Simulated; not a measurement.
# Mn3Si (Fm-3m): a series of runs

One crystal, Mn3Si, is run at these levels: PBE; tasks: single point.

Program: an electronic-structure code. These are calculated values, not measurements. Logs are shortened: lines on timing, memory, paths and dates and some standing lists are left out, and cuts for length are marked.

### Step 1. Starting point

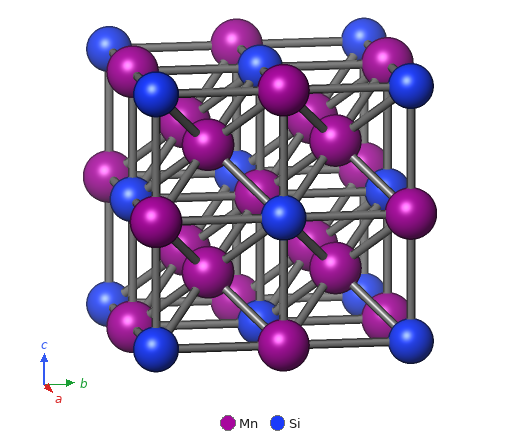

The structure, seen slightly off an axis (manganese purple, silicon blue).

### Step 2. Single point, PBE, collinear spin, ferromagnetic start

Contents of input.yaml:

```yaml
crystal:
  lattice:
    - [0.0, 2.861, 2.861]
    - [2.861, 0.0, 2.861]
    - [2.861, 2.861, 0.0]
  atoms:
    - { symbol: Mn, position: [0.75, 0.75, 0.75], spin: 4.0 }
    - { symbol: Mn, position: [0.25, 0.25, 0.25], spin: 4.0 }
    - { symbol: Mn, position: [0.5, 0.5, 0.5], spin: 4.0 }
    - { symbol: Si, position: [0.0, 0.0, 0.0] }
hamiltonian:
  xc: pbe
  pseudopotentials: { kind: paw }
magnetization:
  spin_polarized: true
kpoints:
  mp_grid: { grid: [8, 8, 8] }
scf:
  occupations: { method: gaussian, width: 0.012 }
output:
  forces: true
  stress: true
  eigenvalues: true
```

Potentials or basis: built-in PAW.

Started as:

```
$ dft run input.yaml --threads 2 --pin off --max-ram 5632MiB --backend cpu --events-out ev --progress --plain --runs-dir out
```

What it wrote:

```text
Warning: RAYON_NUM_THREADS=2 ignored (pool sized by the plan → 2); use --threads N
Engine: dft, x86_64-unknown-linux-gnu
Pseudopotentials: kind: paw
Pseudopotential: Mn, paw, valence charge 15, recommended cutoff 420 eV (normal), Mn.paw
Pseudopotential: Si, paw, valence charge 4, recommended cutoff 420 eV (normal), Si.paw
Functional definition: PBE
  parameter kappa = 0.804
  parameter beta = 0.06672455060314922
  exchange = pbe_x(kappa = kappa, mu = beta*pi^2/3)
  correlation = pbe_c(beta = beta)
Crystal: 4 atoms, lattice volume = 46.836 Å³
Basis set: ecut = 420 eV, 941 PW (Γ), exchange–correlation on 60×60×60 points (8 copies of the dense FFT grid, shifted against one another)
Bands: 37, of which v1, the nominal top of the filled ones, is band 25 counted from 1 (24 counted from 0)
Symmetry: 48 space group operations
Space group: Fm-3m (ITA 225), of the structure as read, at distance tolerance 3.6e-5 Å
Magnetic group: BNS 225.116 (UNI 1618), of the structure as read, at distance tolerance 3.6e-5 Å
k-points: 29 of 512
Non-local potential: Mn, projectors of the file, l = 0: 3, l = 1: 2, l = 2: 3, l = 3: 1
Non-local potential: Si, projectors of the file, l = 0: 2, l = 1: 2, l = 2: 2
PAW form: soft (Blöchl's): semilocal exchange-correlation on the pseudo side does not see the compensation charge
PAW one-centre angular grid: Mn, 590 points (default); XC on 64 Gauss nodes
PAW one-centre angular grid: Si, 110 points (default); XC on 64 Gauss nodes
Initial density: superposition of atomic densities (chi_scale 0.1, normalization cell)
Starting moments: Σ|m| = 12 μB on 3 of 4 sites
Initial wavefunctions: pseudopotential atomic-orbital guess
Functional: x = pbe(κ = 0.804, μ = 0.2195149727645171), c = pbe(β = 0.06672455060314922)
SCF iter   1: F=—  HF=-12337.893932 eV  |F-HF|=—  |Δ(HF+E_count)|=         —  Δρ=3.23e-1 (↑3.23e-1 ↓2.08e-1)  dr2=6.05e0  dr2_m=2.99e1  M=2.924 μB ∫|m|=3.127 μB  β_m=0.30  ethr=3.10e-3  ⟨swp⟩=5.4  Hψ=7881  notcnv=0
Mixer restart at iter 1: flushing history
preconditioner: auto → Kerker (q_TF=auto, 2.749 Å⁻¹)  [metal: Δε(μ)=0.011 eV  Ē_g=7.797 eV  σ=0.012 eV  W_gap=0.43  n_scr=14 (ndim 8)  ℏωp=27.1 eV  f_vac=0.000  D(μ)=3.43/eV (n_scr^D=26)]
spin=Collinear: Kerker preconditioning applied to the charge; magnetization (m = ρ↑ − ρ↓) channel mixes plain (no charge-response kernel on spin).
SCF iter   2: F=—  HF=-12332.777977 eV  |F-HF|=—  |Δ(HF+E_count)|=    5.12e0  Δρ=1.90e-1 (↑1.90e-1 ↓1.66e-1)  dr2=5.59e-1  dr2_m=1.34e1  M=3.086 μB ∫|m|=3.302 μB  β_m=0.56  ethr=3.10e-3  ⟨swp⟩=3.3  Hψ=4322  notcnv=0  defer=200
SCF iter   3: F=—  HF=-12333.449426 eV  |F-HF|=—  |Δ(HF+E_count)|=   6.71e-1  Δρ=5.03e-2 (↑5.03e-2 ↓3.22e-2)  dr2=1.95e-1  dr2_m=6.98e-1  M=2.976 μB ∫|m|=3.103 μB  β_m=0.59  ethr=1.14e-3  ⟨swp⟩=3.3  Hψ=4263  notcnv=0  defer=200
SCF iter   4: F=—  HF=-12333.430062 eV  |F-HF|=—  |Δ(HF+E_count)|=   1.94e-2  Δρ=1.36e-2 (↑4.88e-3 ↓1.36e-2)  dr2=1.94e-1  dr2_m=1.09e-2  M=2.914 μB ∫|m|=3.020 μB  β_m=0.72  ethr=3.98e-4  ⟨swp⟩=3.1  Hψ=4353  notcnv=0  defer=204
SCF iter   5: F=—  HF=-12333.401972 eV  |F-HF|=—  |Δ(HF+E_count)|=   2.81e-2  Δρ=8.92e-3 (↑8.92e-3 ↓2.26e-3)  dr2=3.55e-2  dr2_m=8.26e-3  M=2.891 μB ∫|m|=2.970 μB  β_m=0.68  ethr=3.96e-4  ⟨swp⟩=3.0  Hψ=3589  notcnv=0  defer=204
[... 12 lines left out ...]
Initial wavefunctions: those read from a saved state, or passed on in memory by an earlier step or the calling program
iter 1 solved again at ethr=6.90e-11 eV; its pass at ethr=2.04e-6 eV (dr2=3.38e-8 eV) is discarded
SCF iter   1: F=—  HF=-12333.398452 eV  |F-HF|=—  |Δ(HF+E_count)|=         —  Δρ=4.47e-6 (↑3.79e-6 ↓4.47e-6)  dr2=3.38e-8  dr2_m=2.42e-10  M=2.884 μB ∫|m|=2.955 μB  ethr=6.90e-11  ⟨swp⟩=1.0  Hψ=9733  notcnv=0
preconditioner: auto → none  [insulator: Δε(μ)=0.017 eV  Ē_g=7.621 eV  σ=0.012 eV  W_gap=0.62  n_scr=14 (ndim 8)  ℏωp=27.1 eV  f_vac=0.000  D(μ)=1.84/eV (n_scr^D=14)  ε∞_Penn≈13.7]
SCF iter   2: F=—  HF=-12333.589340 eV  |F-HF|=—  |Δ(HF+E_count)|=   1.91e-1  Δρ=1.48e-2 (↑1.48e-2 ↓1.43e-2)  dr2=4.01e-1  dr2_m=5.17e-3  M=1.012 μB ∫|m|=4.449 μB  ethr=2.56e-6  ⟨swp⟩=1.6  Hψ=9997  notcnv=0
SCF iter   3: F=—  HF=-12333.566275 eV  |F-HF|=—  |Δ(HF+E_count)|=   2.31e-2  Δρ=2.43e-3 (↑9.46e-4 ↓2.43e-3)  dr2=6.54e-3  dr2_m=2.86e-4  M=1.012 μB ∫|m|=4.568 μB  ethr=2.04e-6  ⟨swp⟩=1.0  Hψ=6884  notcnv=0
SCF iter   4: F=—  HF=-12333.565966 eV  |F-HF|=—  |Δ(HF+E_count)|=   3.09e-4  Δρ=1.02e-4 (↑9.77e-5 ↓1.02e-4)  dr2=2.19e-5  dr2_m=4.95e-8  M=1.012 μB ∫|m|=4.597 μB  ethr=2.04e-6  ⟨swp⟩=1.0  Hψ=4988  notcnv=0
this SCF's setup event announced max_iter 4: a cap that the engine derives, which gives way to 187 iterations because this look along open shells stands lower than the state that it set out from. From here on the SCF can send more iterations than it announced.
SCF iter   5: F=-12333.565965 eV  HF=-12333.565965 eV  |F-HF|=2.90e-8  |Δ(HF+E_count)|=   1.38e-6  Δρ=8.78e-6 (↑8.78e-6 ↓4.08e-6)  dr2=2.91e-8  dr2_m=1.07e-8  M=1.012 μB ∫|m|=4.597 μB  ethr=2.04e-10  ⟨swp⟩=2.1  Hψ=5915  notcnv=0
SCF iter   6: F=-12333.565965 eV  HF=-12333.565965 eV  |F-HF|=2.92e-8  |Δ(HF+E_count)|=  2.36e-11  Δρ=8.84e-6 (↑8.84e-6 ↓4.08e-6)  dr2=2.92e-8  dr2_m=1.08e-8  M=1.012 μB ∫|m|=4.597 μB  ethr=5.93e-11  ⟨swp⟩=1.7  Hψ=6446  notcnv=0
SCF 2 converged in 6 iterations: F = -12333.565965 eV  dr2 = 2.92e-8
iter 1 solved again at ethr=5.96e-11 eV; its pass at ethr=3.10e-3 eV (dr2=2.92e-8 eV) is discarded
SCF iter   1: F=—  HF=-12333.565965 eV  |F-HF|=—  |Δ(HF+E_count)|=         —  Δρ=8.84e-6 (↑8.84e-6 ↓4.08e-6)  dr2=2.92e-8  dr2_m=1.08e-8  M=1.012 μB ∫|m|=4.597 μB  β_m=0.30  ethr=5.96e-11  ⟨swp⟩=2.4  Hψ=7503  notcnv=0
preconditioner: auto → none  [insulator: Δε(μ)=0.034 eV  Ē_g=7.722 eV  σ=0.012 eV  W_gap=0.91  n_scr=14 (ndim 8)  ℏωp=27.1 eV  f_vac=0.000  D(μ)=0.53/eV (n_scr^D=0)  ε∞_Penn≈13.3]
SCF iter   2: F=-12333.565965 eV  HF=-12333.565965 eV  |F-HF|=1.13e-8  |Δ(HF+E_count)|=   1.17e-8  Δρ=5.69e-6 (↑5.69e-6 ↓3.36e-6)  dr2=9.75e-9  dr2_m=4.93e-9  M=1.012 μB ∫|m|=4.597 μB  ethr=5.95e-11  ⟨swp⟩=3.9  Hψ=5787  notcnv=0
SCF 3 converged in 2 iterations: F = -12333.565965 eV  dr2 = 9.75e-9
WARN: the starting moments were not kept: 2 of 3 ended reversed and 1 kept their direction, counting a site from 0.1 of the cell's largest site moment. The largest reversed, site 1 (counted from 0, in the order of the report's site_moments_mub), started with +4.0 μB and closes at -8.4e-1 μB in its sphere. The net magnetisation is 1.0e0 μB in size, at most 0.1 of the 12 μB that the starting moments add up to as vectors. The SCF closed on another magnetic arrangement than the starting moments describe; that does not show which of the two is lower. This SCF took its magnetisation from a saved state (the deck's checkpoint.read, a session's seed or a resume), or from the single point or search that the run made first, and not from the starting moments. Where the run's atoms have moved since that state, how it is taken is a key of its own (checkpoint.density_extrapolation: follow_atoms, where typed, takes the whole of its magnetisation to them with its atoms, but for some exceptions; the density_extrapolation keyword of a session's seed is the same key). To be rid of a resumed run's state, run its deck in a fresh run directory. To be rid of the state of a single point that the run made first, give starting moments in the input or, where a deck that gives them still makes one, type scf.lower_state_search: off. To try another start, run it without that state.
SCF converged after 2 iterations
Magnetization: 1.0117 μB (25.0058 up, 23.9942 down)
Absolute magnetization: 4.5974 μB (∫|ρ↑−ρ↓|, with the PAW one-centre terms)
Spin contamination: 1.4508 ħ² per cell (⟨S²⟩ above its minimum at these occupations)
Per-site moments (μB) at R_I (Å): [(-0.8414034028497436, 1.0220507055937524), (-0.8414034028497444, 1.0220507055937527), (2.606099338676092, 1.0220507055937524), (0.042093626405279326, 1.0220507055937524)]
Free energy (F): -12333.565965 eV
Harris-Foulkes:  -12333.565965 eV  (|F-HF|=1.13e-8)
Internal energy: -12333.565927 eV  (E = F + TS)
E sigma→0 (E₀):  -12333.565946 eV
Entropy (-TS):   -0.000038 eV (-0.009 meV/atom)
Fermi energy:    17.238930 eV
--- Per-component energies (eV) ---
  E_band       = -562.405352
  E_kinetic    = 966.416036
  E_local      = -5740.040446  (includes V_loc(G=0)·N_el)
  E_nonlocal   = 743.486567
  E_hartree    = 2426.270431
  E_xc         = -401.509837
  E_vxc        = -490.530580  (∫ρ·V_xc dr)
  E_paw        = -4409.921225  (= ΣΔE_a)
  E_vpaw       = -894.280161  (= ΣTr[D̂ρ^β])
  E_aug_tail   = -0.000021  (compensation charges beyond the density's cutoff)
  E_ewald      = -5918.267432
  E_smearing   = -0.000038  (= −TS)
  E_closure    = -0.000000  (closes the sum)
  Σ components = -12333.565965   (vs F -12333.565965, Δ=0.00e0)
--- Forces (eV/Å), atoms counted from 1 ---
  atom   1  Mn     0.00000000     0.00000000    -0.00000000
  atom   2  Mn    -0.00000000    -0.00000000     0.00000000
  atom   3  Mn     0.00000000    -0.00000000    -0.00000000
  atom   4  Si    -0.00000000     0.00000000    -0.00000000
  max |Σ_I F_I| component: 8.10e-18 eV/Å
--- Stress (GPa, compression-positive) ---
       -8.044260      -0.000000       0.000000
        0.000000      -8.044260       0.000000
        0.000000       0.000000      -8.044260
  P = ⅓ Tr σ = -8.0443 GPa (-80.443 kbar)
--- Band table (eV; the first three rows and the last of 58) ---
  k-point 0 ↑: bands = ["-63.2641", "-61.2708", "-61.2467", "-32.0252", "-32.0252", "-32.0252", "-30.0907", "-30.0907", "-30.0907", "-29.9961", "-29.9961", "-29.9961", "6.1828", "13.3460", "13.3460", "13.6422", "13.6422", "13.6422", "14.6539", "14.6539", "14.6539", "17.1073", "17.1073", "18.0450", "18.0450", "18.0450", "18.5158", "18.5158", "20.6492", "21.9732", "21.9732", "21.9732", "23.1880", "23.1880", "23.1880", "26.6358", "26.6358"]
  k-point 1 ↑: bands = ["-63.2638", "-61.2701", "-61.2477", "-32.0260", "-32.0260", "-32.0254", "-30.0869", "-30.0869", "-30.0849", "-30.0028", "-29.9993", "-29.9993", "6.3899", "13.1333", "13.1333", "13.3413", "14.0271", "14.0271", "14.5805", "14.6465", "14.6465", "17.0748", "17.0748", "17.7828", "17.8583", "17.8583", "18.4878", "18.4878", "20.7578", "21.6370", "21.8944", "21.8944", "23.0534", "23.2431", "23.2431", "26.3320", "26.3320"]
  k-point 2 ↑: bands = ["-63.2632", "-61.2679", "-61.2506", "-32.0278", "-32.0278", "-32.0255", "-30.0762", "-30.0762", "-30.0710", "-30.0190", "-30.0084", "-30.0084", "6.9775", "12.5082", "12.9752", "12.9752", "14.4463", "14.5248", "14.5248", "14.7661", "14.7661", "16.9811", "16.9811", "17.4063", "17.4828", "17.4828", "18.3040", "18.3040", "19.7480", "21.4183", "21.7769", "21.7769", "23.0592", "23.0592", "24.1522", "26.5807", "26.5807"]
  k-point 28 ↓: bands = ["-62.1630", "-62.1630", "-60.3523", "-31.0156", "-30.9903", "-30.9484", "-30.9484", "-30.8820", "-30.8820", "-29.1547", "-29.1547", "-29.1415", "8.8886", "12.0964", "12.0964", "13.3323", "14.2430", "15.2174", "15.2174", "15.5433", "15.7172", "15.7172", "16.2343", "16.4460", "18.2485", "18.2485", "18.3717", "18.3717", "18.7823", "18.8722", "18.9872", "23.8064", "24.7917", "25.3212", "25.3212", "29.3048", "29.9158"]
```

Wall time 8.9 s (2 threads of AMD EPYC 9R45 (Zen 5), shared host); peak memory 0.61 GiB.

Results:

| Item | Value |
| --- | --- |
| Free energy | -12333.5660 eV |
| Pressure | -8.0 GPa |
| Band gap on the k mesh | none (metal or under the smearing width) |
| Net moment | 1.01 μB per cell |
| Absolute moment | 4.60 μB per cell |
| Site moments | Mn -0.84, +2.61; Si +0.04 μB |

Caveat: the starting moments weren't kept.

### Step 3. Single point, PBE, collinear spin, ferromagnetic start

input.yaml: that of step 2 with these lines changed.

```diff
@@ -18,3 +18,3 @@
 scf:
-  occupations: { method: gaussian, width: 0.012 }
+  occupations: { method: gaussian, width: 0.013 }
 output:
```

Potentials or basis: built-in PAW.

Started as:

```
$ dft run input.yaml --threads 2 --pin off --max-ram 5632MiB --backend cpu --events-out ev --progress --plain --runs-dir out
```

Wall time 8.3 s (2 threads of AMD EPYC 9R45 (Zen 5), shared host); peak memory 0.62 GiB.

The run converged. Its results:

```yaml
Free_energy: -12333.5660 eV
Pressure: -8.0 GPa
Band_gap_on_the_k_mesh: none (metal or under the smearing width)
Net_moment: 1.01 μB per cell
Absolute_moment: 4.60 μB per cell
Site_moments: Mn -0.84, +2.61; Si +0.04 μB
```

Levels at points of the mesh, in eV from the Fermi level:
Spin up:
| k point | band 23 | band 24 | band 25 | band 26 | band 27 | band 28 |
| --- | --- | --- | --- | --- | --- | --- |
| (0.00, 0.00, 0.00) | -0.13 | 0.81 | 0.81 | 0.81 | 1.28 | 1.28 |
| (0.00, 0.00, -0.50) | -0.44 | -0.44 | -0.28 | -0.28 | 0.56 | 0.56 |
| (0.00, -0.50, -0.50) | -1.04 | -0.13 | -0.13 | 0.17 | 0.85 | 0.89 |
Spin down:
```tsv
k point	band 20	band 21	band 22	band 23	band 24	band 25	band 26	band 27	band 28	band 29
(0.00, 0.00, 0.00)	-1.37	-1.37	0.02	0.02	0.02	0.79	0.79	1.94	1.94	3.78
(0.00, 0.00, -0.50)	-1.93	-1.93	-1.20	-1.18	-1.18	0.96	0.96	1.48	1.75	1.75
(0.00, -0.50, -0.50)	-1.97	-1.97	-0.85	-0.85	-0.22	0.65	0.74	0.92	1.20	1.42
```

Caveat: the starting moments weren't kept.

### Step 4. Single point, PBE, collinear spin, ferromagnetic start

input.yaml: that of step 3 with these lines changed.

```diff
@@ -18,3 +18,3 @@
 scf:
-  occupations: { method: gaussian, width: 0.013 }
+  occupations: { method: gaussian, width: 0.014 }
 output:
```

Started as:

```
$ dft run input.yaml --threads 2 --pin off --max-ram 5632MiB --backend cpu --events-out ev --progress --plain --runs-dir out
```

Wall time 8.6 s (2 threads of AMD EPYC 9R45 (Zen 5), shared host); peak memory 0.62 GiB.

Results (log left out):

```
Free energy            : -12333.5660 eV
Pressure               : -8.0 GPa
Band gap on the k mesh : none (metal or under the smearing width)
Net moment             : 1.01 μB per cell
Absolute moment        : 4.60 μB per cell
Site moments           : Mn -0.84, +2.61; Si +0.04 μB
```

Levels at points of the mesh, in eV from the Fermi level:
Spin up:
| k point | band 21 | band 22 | band 23 | band 24 | band 25 | band 26 | band 27 | band 28 | band 29 | band 30 |
| --- | --- | --- | --- | --- | --- | --- | --- | --- | --- | --- |
| (0.00, 0.00, 0.00) | -2.58 | -0.13 | -0.13 | 0.81 | 0.81 | 0.81 | 1.28 | 1.28 | 3.41 | 4.74 |
| (0.00, 0.00, -0.50) | -1.53 | -0.49 | -0.44 | -0.44 | -0.28 | -0.28 | 0.57 | 0.57 | 0.84 | 4.46 |
| (0.00, -0.50, -0.50) | -2.27 | -1.62 | -1.04 | -0.13 | -0.13 | 0.17 | 0.85 | 0.89 | 0.89 | 1.23 |
Spin down:
| k point | band 20 | band 21 | band 22 | band 23 | band 24 | band 25 | band 26 | band 27 | band 28 | band 29 |
| --- | --- | --- | --- | --- | --- | --- | --- | --- | --- | --- |
| (0.00, 0.00, 0.00) | -1.37 | -1.37 | 0.02 | 0.02 | 0.02 | 0.79 | 0.79 | 1.94 | 1.94 | 3.78 |
| (0.00, 0.00, -0.50) | -1.93 | -1.93 | -1.20 | -1.18 | -1.18 | 0.96 | 0.96 | 1.48 | 1.75 | 1.75 |
| (0.00, -0.50, -0.50) | -1.97 | -1.97 | -0.84 | -0.84 | -0.22 | 0.65 | 0.74 | 0.92 | 1.20 | 1.42 |

Caveat: the starting moments weren't kept.

### Step 5. Single point, PBE, collinear spin, ferromagnetic start

input.yaml: that of step 4 with these lines changed.

```diff
@@ -18,3 +18,3 @@
 scf:
-  occupations: { method: gaussian, width: 0.014 }
+  occupations: { method: gaussian, width: 0.015 }
 output:
```

Started as:

```
$ dft run input.yaml --threads 2 --pin off --max-ram 5632MiB --backend cpu --events-out ev --progress --plain --runs-dir out
```

Wall time 9.7 s (2 threads of AMD EPYC 9R45 (Zen 5), shared host); peak memory 0.61 GiB.

It converged, with:

```
Free energy            : -12333.5660 eV
Pressure               : -8.0 GPa
Band gap on the k mesh : none (metal or under the smearing width)
Net moment             : 1.01 μB per cell
Absolute moment        : 4.60 μB per cell
Site moments           : Mn -0.84, +2.61; Si +0.04 μB
```

Levels at points of the mesh, in eV from the Fermi level:
Spin up:
```
             k point  band 21  band 22  band 23  band 24  band 25  band 26  band 27  band 28  band 29  band 30
  (0.00, 0.00, 0.00)    -2.58    -0.13    -0.13     0.81     0.81     0.81     1.28     1.28     3.41     4.74
 (0.00, 0.00, -0.50)    -1.53    -0.49    -0.44    -0.44    -0.28    -0.28     0.57     0.57     0.84     4.46
(0.00, -0.50, -0.50)    -2.27    -1.62    -1.04    -0.13    -0.13     0.17     0.85     0.89     0.89     1.23
```
Spin down:
```csv
k point,band 22,band 23,band 24,band 25,band 26,band 27
"(0.00, 0.00, 0.00)",0.02,0.02,0.02,0.79,0.79,1.94
"(0.00, 0.00, -0.50)",-1.20,-1.18,-1.18,0.96,0.96,1.48
"(0.00, -0.50, -0.50)",-0.84,-0.84,-0.22,0.65,0.74,0.92
```

Caveat: the starting moments weren't kept.

### Step 6. Single point, PBE, collinear spin, ferromagnetic start

input.yaml: that of step 5 with these lines changed.

```diff
@@ -18,3 +18,3 @@
 scf:
-  occupations: { method: gaussian, width: 0.015 }
+  occupations: { method: gaussian, width: 0.016 }
 output:
```

Potentials or basis: built-in PAW.

Started as:

```
$ dft run input.yaml --threads 2 --pin off --max-ram 5632MiB --backend cpu --events-out ev --progress --plain --runs-dir out
```

Run time: 9 s. Hardware: 2 threads of AMD EPYC 9R45 (Zen 5), shared host; peak memory 0.61 GiB.

The run converged. Its results:

```
Free energy            : -12333.5660 eV
Pressure               : -8.0 GPa
Band gap on the k mesh : none (metal or under the smearing width)
Net moment             : 1.01 μB per cell
Absolute moment        : 4.60 μB per cell
Site moments           : Mn -0.84, +2.61; Si +0.04 μB
```

Levels at points of the mesh, in eV from the Fermi level:
Spin up:
```csv
k point,band 23,band 24,band 25,band 26,band 27,band 28
"(0.00, 0.00, 0.00)",-0.13,0.81,0.81,0.81,1.28,1.28
"(0.00, 0.00, -0.50)",-0.44,-0.44,-0.28,-0.28,0.57,0.57
"(0.00, -0.50, -0.50)",-1.04,-0.13,-0.13,0.17,0.85,0.89
```
Spin down:
| k point | band 22 | band 23 | band 24 | band 25 | band 26 | band 27 |
| --- | --- | --- | --- | --- | --- | --- |
| (0.00, 0.00, 0.00) | 0.02 | 0.02 | 0.02 | 0.79 | 0.79 | 1.94 |
| (0.00, 0.00, -0.50) | -1.20 | -1.18 | -1.18 | 0.96 | 0.96 | 1.48 |
| (0.00, -0.50, -0.50) | -0.84 | -0.84 | -0.22 | 0.65 | 0.74 | 0.92 |

Caveat: the starting moments weren't kept.

### Step 7. Summary

```csv
smearing,gap on the mesh (eV),pressure (GPa),moment (μB)
gaussian 0.012 eV,none,-8.0,1.01
gaussian 0.013 eV,none,-8.0,1.01
gaussian 0.014 eV,none,-8.0,1.01
gaussian 0.015 eV,none,-8.0,1.01
gaussian 0.016 eV,none,-8.0,1.01
```

Alike in all rows: task single point; level PBE; potentials or basis built-in PAW; spin collinear, ferromagnetic start; cell as given; k mesh 8 × 8 × 8; cutoff (eV) 420.

Every run on the cell as given and a fine mesh finds a metal.

Caveats: the starting moments weren't kept.

Absolute energies hang on the potentials; compare differences alone.
